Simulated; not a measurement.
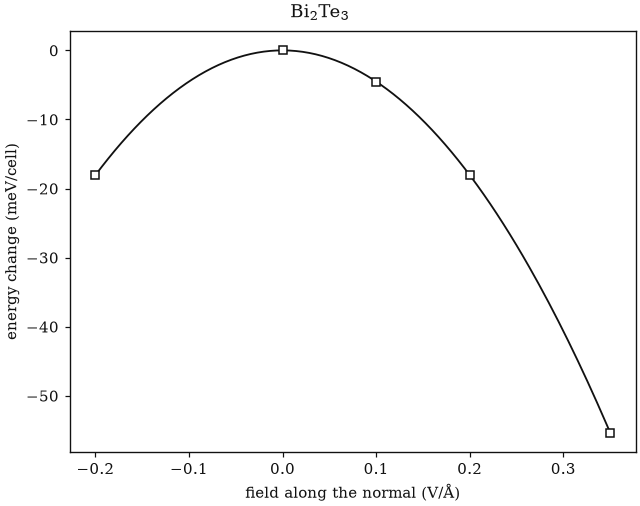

The plot gives the computed energy change against field along the normal for Bi₂Te₃ (a slab or sheet, periodic in two directions).

Cell as given: a = 4.350 Å, b = 4.350 Å, c = 41.030 Å, α = 90.00°, β = 90.00°, γ = 120.00°; 5 atoms.

Computed with an electronic-structure code: a free-standing sheet in an external electric field along +c, atoms held, the sheet is isolated along c, plane waves with PAW datasets, Γ-centred k mesh. Level: PBE with D3(BJ), no spin polarisation.

- wave cutoff: 420 eV
- k mesh: 6×6×1
- occupations: Gaussian
- smearing width: 0.02 eV
- cell kind: slab
- boundary: isolated

Give the values behind the plot as a table.

```json
{"field along the normal (V/Å)": "-0.20", "energy change (meV/cell)": "-18.06"}
{"field along the normal (V/Å)": "0.00", "energy change (meV/cell)": "0.00"}
{"field along the normal (V/Å)": "0.10", "energy change (meV/cell)": "-4.52"}
{"field along the normal (V/Å)": "0.20", "energy change (meV/cell)": "-18.06"}
{"field along the normal (V/Å)": "0.35", "energy change (meV/cell)": "-55.33"}
```

Timing: 4 timed runs behind this (PBE+D3(BJ) single point; inputs of 5 atoms) took 25 to 31 s of wall time each, on 4 threads of Arm Neoverse V1. Launch command: `dft run input.yaml --threads 4 --pin off --max-ram 10240MiB --backend cpu --events-out ev --progress --plain --runs-dir out`. The hosts were shared with other jobs. The program was a development build.
